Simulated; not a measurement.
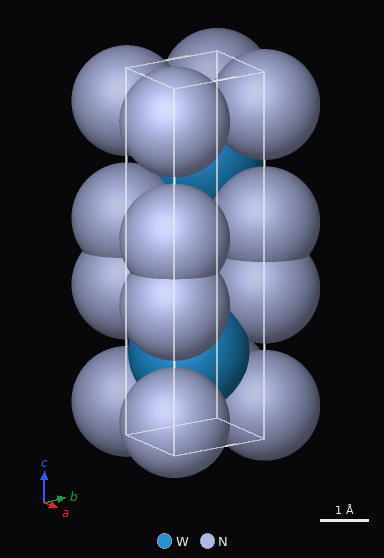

View slightly off an axis, drawn as a space-filling model. The parallelepiped is the conventional unit cell.

WN2, space group P6_3/mmc (No. 194), a = 2.93 Å, b = 2.93 Å, c = 7.79 Å, α = 90.00°, β = 90.00°, γ = 120.00°.

All computed values are from DFT r2SCAN, scalar-relativistic, plane waves, PAW. Settings: wavefunction cutoff 500 eV, k-points on a 12×12×4 grid, Gaussian smearing of 0.02 eV, no spin polarisation.

Question: Metal or not?

Answer: A semiconductor at this level, with a gap of 1.41 eV on the k-mesh (the true edges may lie between mesh points, so the gap can be somewhat smaller).

It goes back to a structure listed in the Materials Project. Earlier steps of the study may have refined or changed the cell and positions. The program was used for an electronic-structure calculation on it.

Timing: the run behind this (6 atoms in its input, 2 SCF iterations) needed 12 s of wall time on one thread of Intel Xeon at 2.7 GHz, with a peak memory of 0.5 GiB. The host was shared, and the program was a development build.
